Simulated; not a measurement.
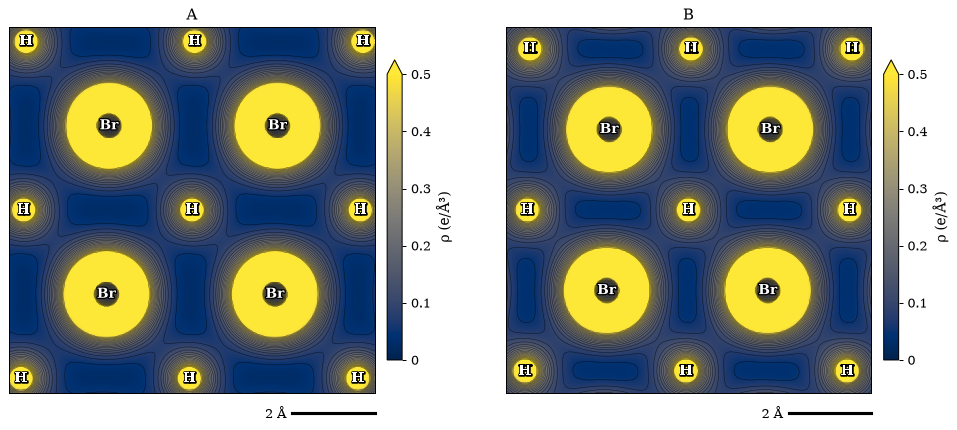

HBr. The valence pseudo-density of two cells that differ in size and shape, on the (110) plane of each (indices in the axes of the calculation cell), at one length scale and on one colour scale; one has 23.0 and the other 25.6 Å³ an atom.

Space group Fmmm.

Method: DFT r2SCAN, scalar-relativistic, plane waves, PAW.

Core electrons are frozen (PAW), and the valence fields are smoothed inside the atomic spheres.

Which panel shows the smaller cell, and what does the compression change?

Answer. Panel B is the smaller cell, by 10 % in volume. From the larger cell to the smaller, the shortest Br–H contact goes from 2.86 to 2.74 Å, and the density at its midpoint from 0.15 to 0.18 e/Å³; the pressure goes from −8 to −8 GPa.

Run times: of two timed runs behind this (r2SCAN single point; inputs of 2 atoms), the shorter needed 25 s of wall time and the longer 34 s, on one thread of Arm Neoverse V1. The hosts were shared, and the program was a development build.
